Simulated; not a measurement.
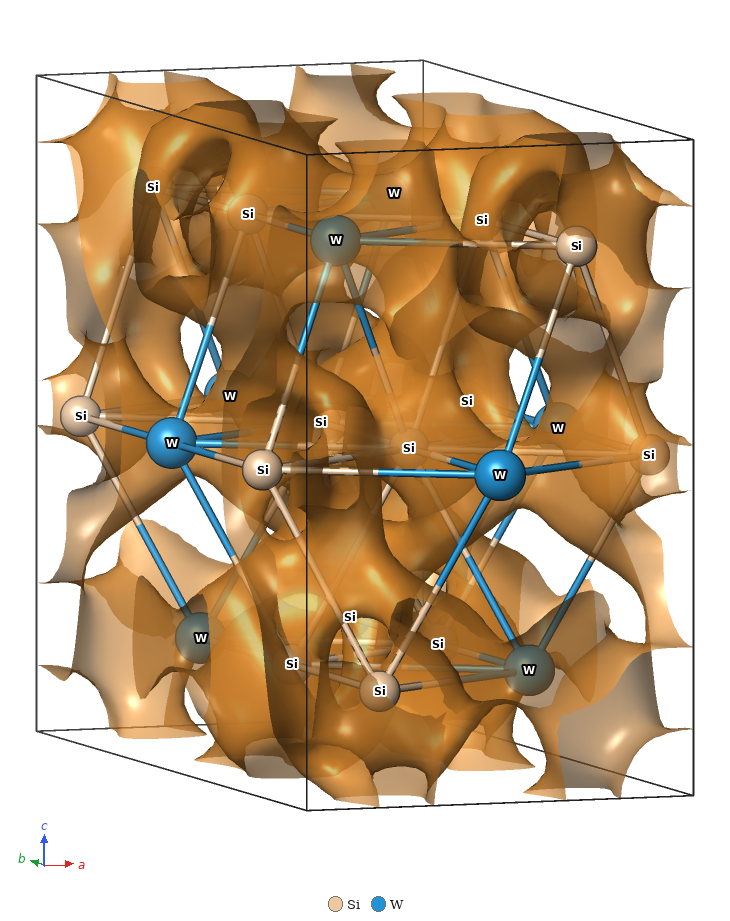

The picture shows: Si2W. Isosurface of the electron localisation function at 0.55 (orange), seen slightly off an axis. Core shells and regions of very low density are left out. Sticks mark near contacts.

Space group C222; a structure from a database of computed crystals, not necessarily the ambient phase; changed on purpose from its base cell (strain -0.1000 x Voigt [1, 0, 0, 0, 0, 0], atoms carried along); computed pressure about 34 GPa in this cell.

All numbers below come from an electronic-structure code, DFT r2SCAN, scalar-relativistic, plane waves, PAW.

```cif
data_structure
_symmetry_space_group_name_H-M 'P 1'
_symmetry_Int_Tables_number 1
_cell_length_a 4.1217
_cell_length_b 7.9323
_cell_length_c 6.6092
_cell_angle_alpha 90.000
_cell_angle_beta 90.000
_cell_angle_gamma 90.000
_cell_volume 216.08
loop_
_atom_site_label
_atom_site_type_symbol
_atom_site_fract_x
_atom_site_fract_y
_atom_site_fract_z
_atom_site_occupancy
Si1 Si 0.50000 0.33640 0.50000 1
Si2 Si 0.00000 0.83640 0.50000 1
Si3 Si 0.74539 0.41820 0.83333 1
Si4 Si 0.24539 0.91820 0.83333 1
Si5 Si 0.25461 0.41820 0.16667 1
Si6 Si 0.75461 0.91820 0.16667 1
Si7 Si 0.00000 0.16360 0.50000 1
Si8 Si 0.50000 0.66360 0.50000 1
Si9 Si 0.75461 0.08180 0.83333 1
Si10 Si 0.25461 0.58180 0.83333 1
Si11 Si 0.24539 0.08180 0.16667 1
Si12 Si 0.74539 0.58180 0.16667 1
W1 W 0.75000 0.25000 0.16667 1
W2 W 0.25000 0.75000 0.16667 1
W3 W 0.25000 0.25000 0.83333 1
W4 W 0.75000 0.75000 0.83333 1
W5 W 0.50000 0.00000 0.50000 1
W6 W 0.00000 0.50000 0.50000 1
```

> Identify the bonds, lone pairs and shells in this picture.

The surface consists of one network that runs through the whole crystal, counted in one cell of 18 atoms. Any copies at cell faces, edges or corners count once.

Values along some short contacts:
Si–Si (2.40 Å): the ELF peaks at about 0.75 between the atoms. Si–W (2.44 Å): the ELF peaks at about 0.75 in the valence shell of Si, 0.9 Å from its nucleus, and is about 0.45 at the midpoint.

Run time: the r2SCAN single point behind this (9 atoms in its input) needed 3.6 min of wall time on 2 threads of Arm Neoverse N1, with a peak memory of 1 GiB. The command was `dft run input.yaml --threads 2 --pin off --max-ram 5120MiB --backend cpu --events-out ev --progress --plain --runs-dir out`. The host was shared, and the program was a development build.
